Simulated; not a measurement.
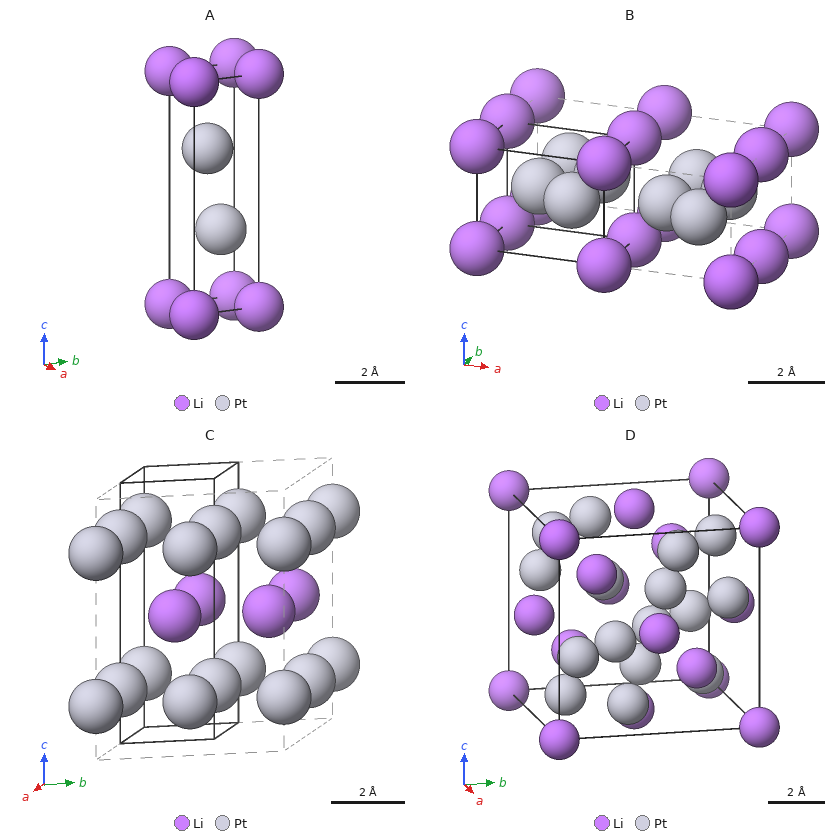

Four structures of LiPt2, each relaxed to rest (conventional cells in solid outline, small ones repeated, each panel with its own scale). Method: DFT PBE, scalar-relativistic, plane waves, PAW, without spin polarisation.

Name the structure in each panel.

A: 3 atoms a cell on a primitive hexagonal lattice, P-3m1; B: AlB₂ type, P6/mmm; C: 3 atoms a cell on a primitive hexagonal lattice, P-6m2; D: cubic Laves phase (C15, MgCu₂ type), Fd-3m.

Rank them by energy, lowest first.

D, then A (+60 meV/atom), C (+107 meV/atom) and B (+123 meV/atom), energies at zero smearing.

Collect the results in a table.

| panel | structure | E − E(lowest) (meV/atom) | volume (Å³/atom) | gap (eV) |
| --- | --- | --- | --- | --- |
| D | Fd-3m | 0 | 17.2 | metal |
| A | P-3m1 | 60 | 14.7 | metal |
| C | P-6m2 | 107 | 15.2 | metal |
| B | P6/mmm | 123 | 15.5 | metal |

Some of these may be structure types tried for this composition rather than known phases, and the most stable form need not be among them. Gaps are taken on the k-mesh, the band path or extra points of each run.

Timing: 4 timed runs behind this (PBE cell relaxation; inputs of 3 to 6 atoms) took 40 s to 1.8 min of wall time each, on one thread of Arm Neoverse V1 or Intel Xeon 6975P-C (Granite Rapids). The hosts were shared, so the times are rough. The program was a development build.
